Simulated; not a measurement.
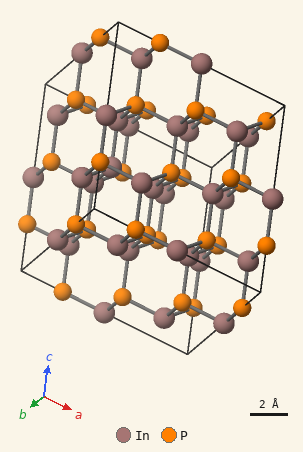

A defect cell of composition In$_{17}$P$_{15}$ (coarse preliminary run), before the relaxation. The picture is a ball-and-stick view of the cell of the calculation (origin shifted), seen from a free direction.

Case: In on a P site (d), charge +0, atoms relaxed at the host's cell.

These are results of an electronic-structure code, DFT PBE, scalar-relativistic, plane waves, PAW, not measurements.

Input
```yaml
crystal:
  lattice:
    - [-5.9597880289, 5.9597880289, 5.9597880289]
    - [5.9597880289, -5.9597880289, 5.9597880289]
    - [5.9597880289, 5.9597880289, -5.9597880289]
  atoms:
    - { symbol: In, position: [0.5, 0.5, 0.0] }
    - { symbol: In, position: [0.5, 0.75, 0.75] }
    - { symbol: In, position: [0.5, 0.0, 0.5] }
    - { symbol: In, position: [0.75, 0.25, 0.0] }
    - { symbol: In, position: [0.5, 0.25, 0.25] }
    - { symbol: In, position: [0.75, 0.5, 0.75] }
    - { symbol: In, position: [0.75, 0.75, 0.5] }
    - { symbol: In, position: [0.0, 0.0, 0.0] }
    - { symbol: In, position: [0.75, 0.0, 0.25] }
    - { symbol: In, position: [0.0, 0.25, 0.75] }
    - { symbol: In, position: [0.0, 0.5, 0.5] }
    - { symbol: In, position: [0.25, 0.75, 0.0] }
    - { symbol: In, position: [0.0, 0.75, 0.25] }
    - { symbol: In, position: [0.25, 0.0, 0.75] }
    - { symbol: In, position: [0.25, 0.25, 0.5] }
    - { symbol: In, position: [0.25, 0.5, 0.25] }
    - { symbol: In, position: [0.25, 0.5, 0.0] }
    - { symbol: P, position: [0.25, 0.75, 0.75] }
    - { symbol: P, position: [0.25, 0.0, 0.5] }
    - { symbol: P, position: [0.5, 0.25, 0.0] }
    - { symbol: P, position: [0.25, 0.25, 0.25] }
    - { symbol: P, position: [0.5, 0.5, 0.75] }
    - { symbol: P, position: [0.5, 0.75, 0.5] }
    - { symbol: P, position: [0.75, 0.0, 0.0] }
    - { symbol: P, position: [0.5, 0.0, 0.25] }
    - { symbol: P, position: [0.75, 0.25, 0.75] }
    - { symbol: P, position: [0.75, 0.5, 0.5] }
    - { symbol: P, position: [0.0, 0.75, 0.0] }
    - { symbol: P, position: [0.75, 0.75, 0.25] }
    - { symbol: P, position: [0.0, 0.0, 0.75] }
    - { symbol: P, position: [0.0, 0.25, 0.5] }
    - { symbol: P, position: [0.0, 0.5, 0.25] }
  host:
    lattice:
      - [0.0, 2.9798940145, 2.9798940145]
      - [2.9798940145, 0.0, 2.9798940145]
      - [2.9798940145, 2.9798940145, 0.0]
    atoms:
      - { symbol: In, position: [0.0, 0.0, 0.0] }
      - { symbol: P, position: [0.25, 0.25, 0.25] }
basis:
  ecutwfc: 420
  xc_grid: 2
kpoints:
  mp_grid: { grid: [1, 1, 1], shift: [0.0, 0.0, 0.0] }
hamiltonian:
  xc: pbe
scf:
  occupations: { method: gaussian, width: 0.02 }
output:
  forces: true
  stress: false
  eigenvalues: true
  charged_corrections:
    defect_position: [0.25, 0.5, 0.0]
    epsilon: [[15.0794, 0.0, 0.0], [0.0, 15.0794, 0.0], [0.0, 0.0, 15.0794]]
relax:
  adjacent_minimum: "off"
  f_tol: 0.025
  max_steps: 45
```

Run as
```bash
dft run input.yaml --threads 4 --pin off --max-ram 8192MiB --backend cpu --events-out ev --progress --plain --runs-dir out
```

**Predict the outcome.**

The largest moves, 0.32 Å, are those of In1, In10, In12 and In16. In1 goes along +a. Largest moves by element: In 0.32 Å, P 0.05 Å. The cell stays as it was. Some distances before and after: In10–In17 2.581 → 2.902 Å, In10–P26 2.581 → 2.543 Å, In11–P18 2.581 → 2.562 Å, In11–P27 2.581 → 2.571 Å. Among the angles between lasting bonds that change: In9–P31–In10 109.5° → 101.8°, In17–In16–P21 109.5° → 102.8°, P21–In16–P23 109.5° → 115.3°. Over 3 accepted moves (4 points after the start) the energy falls by 0.648 eV per cell of the calculation. The largest force component goes from 0.76 to 0.012 eV/Å. The line search rejected the trial step at point 3 of the run, counted from 0.

After the run, drawn alike:

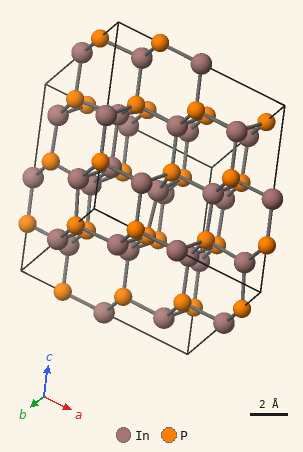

Limits of the set-up: the k-point mesh may be coarse for a cell with partly filled bands.

The PBE relaxation behind this (32 atoms in its input) took 71 s of wall time on 4 threads of Arm Neoverse N1, with a peak memory of 0.89 GiB. The machine was shared, and the program was a development build.
